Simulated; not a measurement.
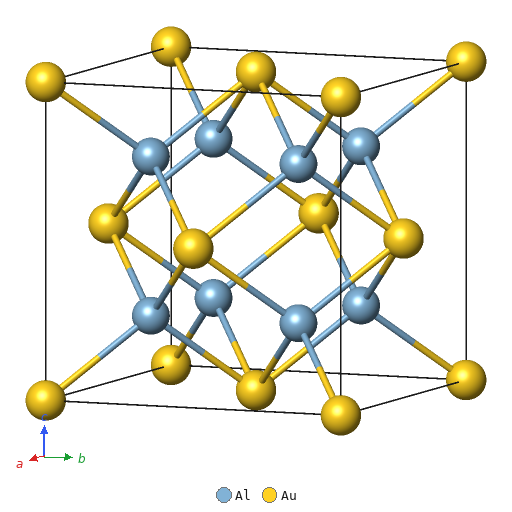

System: Al₂Au, space group Fm-3m (No. 225). The picture shows the conventional cell.

Structure:
```
CELL_PARAMETERS angstrom
0.00000 3.00000 3.00000
3.00000 0.00000 3.00000
3.00000 3.00000 0.00000
ATOMIC_POSITIONS crystal
Al 0.25000 0.25000 0.25000
Al 0.75000 0.75000 0.75000
Au 0.00000 0.00000 0.00000
```

Method: periodic Kohn-Sham DFT of a crystal at fixed atoms, scaled to the stated factor times the given cell, energy less spherical unpolarised free atoms. Level: LDA, no spin-orbit coupling.

| setting | value |
| --- | --- |
| method | all-electron LAPW |
| relativity | scalar |
| k mesh | 11×11×11 |
| occupations | Fermi–Dirac |
| smearing width | 0.05 eV |
| basis error target | 0.5 (meV/atom) |
| nucleus | Gaussian |

V(given) is 18.00 Å³/atom.

Describe the result: the energy less free atoms against V/V(given). The V/V(given) takes the values 0.94, 0.98, 1.00, 1.01, 1.04.

A third-order Birch–Murnaghan fit gives V0 = 17.61 Å³/atom, B0 = 120 GPa and B′ = 4.6. The energy less free atoms is −4.7696 eV/atom at V/V(given) 0.94 and −4.7571 eV/atom at 1.04; the lowest computed point is at V/V(given) 0.98 (−4.7805 eV/atom), and no other minimum shows among the points.

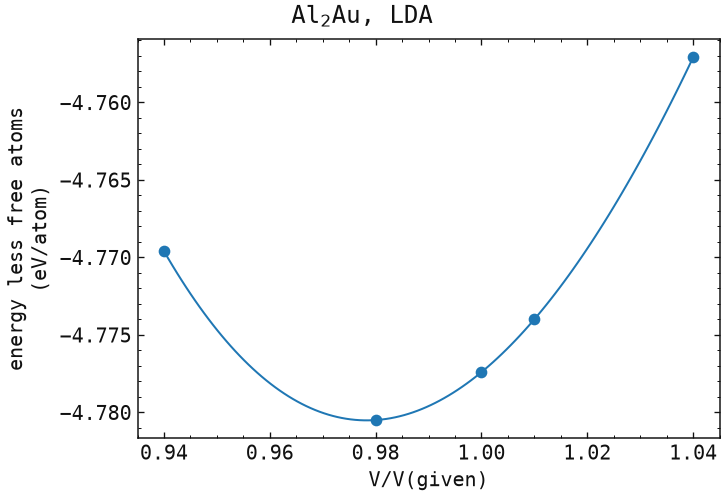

Keep in mind: no spin-orbit coupling on heavy atoms.

Cost: 5 timed runs behind this (inputs of 3 atoms) took 39 to 53 s of wall time each (median 40 s), on one thread of Arm Neoverse V2. Launch command: `dft run input.yaml --threads 1 --pin off --max-ram 4096MiB --backend cpu --events-out ev --progress --plain --runs-dir out`. The hosts were shared, and the program was a development build.
